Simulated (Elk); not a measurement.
# InP: 7 runs along one coordinate

System: InP (F-43m, 2 atoms in the cell).
Method: Kohn-Sham DFT of a periodic cell, LDA, APW+lo converged, no spin polarisation (Elk 11.2.3 (patched build)).

The 7 runs differ only in the geometry, by an even scaling of the cell at fixed fractional positions. The structure derives from an entry of the Crystallography Open Database.

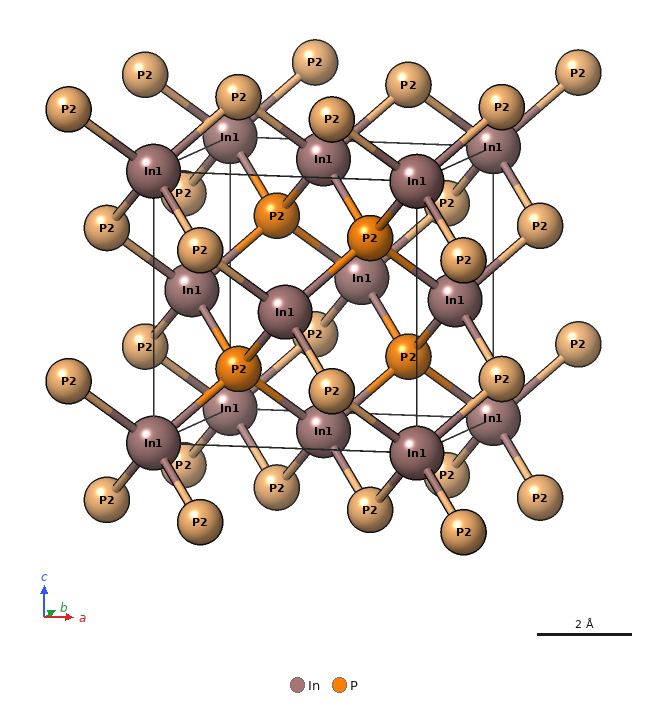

Figure 1. The structure of run 4 (ball-and-stick view of the cell 4 times as large as that of the calculation, set on its symmetry axes, seen slightly off an axis; neighbours outside the cell are drawn fainter; atoms are numbered from 1 in the order of the input). An atom can appear more than once, as a periodic image.

**Input of run 4**
```
tasks
  0

xctype
  3

rgkmax
  10.0

gmaxvr
  20.0

lmaxapw
  10

lmaxo
  8

nrmtscf
  1.5

nxlo
  2

lorbcnd
  .true.

nempty
  8

epspot
  1e-06

epsengy
  1e-05

maxscl
  120

stype
  3

swidth
  0.001837466

tforce
  .true.

sppath
  './'

avec
  0.00000000000 5.53784240822 5.53784240822
  5.53784240822 0.00000000000 5.53784240822
  5.53784240822 5.53784240822 0.00000000000

atoms
  2
  'In.in'
  1
  0.0000000000 0.0000000000 0.0000000000   0.000 0.000 0.000
  'P.in'
  1
  0.7500000000 0.7500000000 0.7500000000   0.000 0.000 0.000

ngridk
  8 8 8
```

Command:
```bash
OMP_NUM_THREADS=2 elk
```

Lattice vectors (Å) and fractional positions of run 4:
```
   0.000000    2.930500    2.930500
   2.930500    0.000000    2.930500
   2.930500    2.930500    0.000000
In  0.000000  0.000000  0.000000
P   0.750000  0.750000  0.750000
```

Run 6 differs from it as follows:
```diff
-  0.00000000000 5.53784240822 5.53784240822
-  5.53784240822 0.00000000000 5.53784240822
-  5.53784240822 5.53784240822 0.00000000000
+  0.00000000000 5.61071711277 5.61071711277
+  5.61071711277 0.00000000000 5.61071711277
+  5.61071711277 5.61071711277 0.00000000000
```

**Results, with one run withheld**

| run | volume per atom (Å³) | free energy per atom, from the lowest run given (meV) | gap on the mesh (eV) |
| --- | --- | --- | --- |
| 1 | 23.657 | 11.33 | 0.81 |
| 2 | 24.160 | 3.08 | 0.70 |
| 3 | 24.663 | 0.00 | 0.59 |
| 4 | 25.167 | 1.57 | 0.48 |
| 5 | 25.670 | 7.27 | 0.37 |
| 6 | 26.173 | ? | ? |
| 7 | 26.677 | 29.27 | 0.16 |

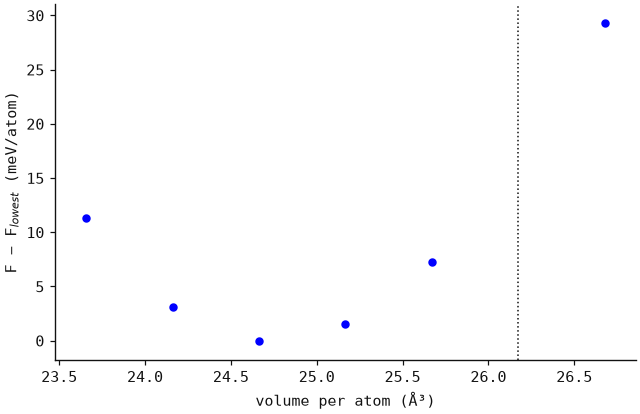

Figure 2. Free energy per atom of the runs given; the dotted line marks run 6.

Estimate the energy of run 6 from the others.

A cubic polynomial in V^(−2/3) (the Birch–Murnaghan form), fitted to the 6 runs given, misses them by at most 0.01 meV per atom. With x = V^(−2/3) − 0.11707 Å⁻², it reads F = 0.42246 − 1283.2 x + 8.8521e+05 x² + 2.6799e+06 x³ (meV per atom). At run 6 it gives 16.62 meV per atom, and the run itself gives 16.65. The fit has its minimum at 24.736 Å³ per atom, where V d²F/dV² gives 71.2 GPa: the bulk modulus at this level, since symmetry fixes the shape and the positions. The gap on the mesh goes, without turning, from 0.81 eV in run 1 to 0.16 eV in run 7; run 6 has 0.27 eV. These are gaps of this functional on this mesh, which can miss the band edges; they aren't the measured gap.

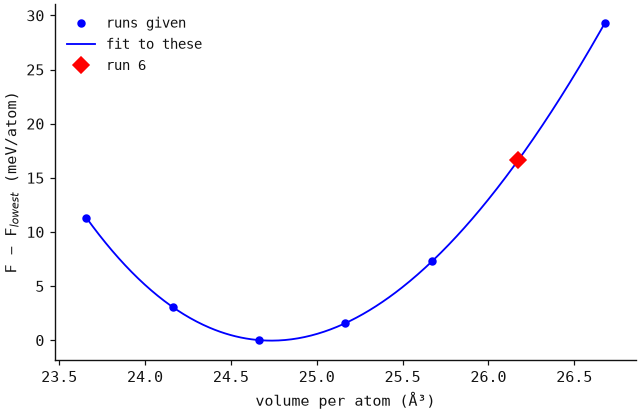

Figure 3. The fit and the withheld run.

**End of the output (run 6)**
```
[...]
 core                        :    40.00000000
 valence                     :    24.00000000
 interstitial                :    4.057919415
 muffin-tins (core leakage)
  species : 1 (In)
   atom 1                    :    47.03865566     (  0.3438290278E-03)
  species : 2 (P)
   atom 1                    :    12.90342492     (  0.7171177239E-03)
 total in muffin-tins        :    59.94208058
 total calculated charge     :    63.99900632
 total charge                :    64.00000000
 error                       :   0.9936815649E-03

┌──────────────────────────────┐
│ Self-consistent loop stopped │
└──────────────────────────────┘

Warning : core states of species 1 leak from the muffin-tin :   0.3438290278E-03

Warning : core states of species 2 leak from the muffin-tin :   0.7171177239E-03

Wrote STATE.OUT

Forces :
 species :    1 (In)
  atom :    1
   Hellmann-Feynman          :     0.00000000    0.00000000    0.00000000
   IBS                       :    -0.00000000   -0.00000000   -0.00000000
   total force               :    -0.00000000   -0.00000000    0.00000000
   total magnitude           :     0.00000000
 species :    2 (P)
  atom :    1
   Hellmann-Feynman          :     0.00000000    0.00000000    0.00000000
   IBS                       :    -0.00000000   -0.00000000   -0.00000000
   total force               :     0.00000000    0.00000000   -0.00000000
   total magnitude           :     0.00000000
```

The program warns: core states of species 1 leak from the muffin-tin; core states of species 2 leak from the muffin-tin.

Run times: 7 timed runs behind this (LDA equation of state; inputs of 2 atoms) took 2.3 to 2.9 min of wall time each (median 2.6 min), on 2 threads of Arm Neoverse V1. The hosts were shared with other jobs.
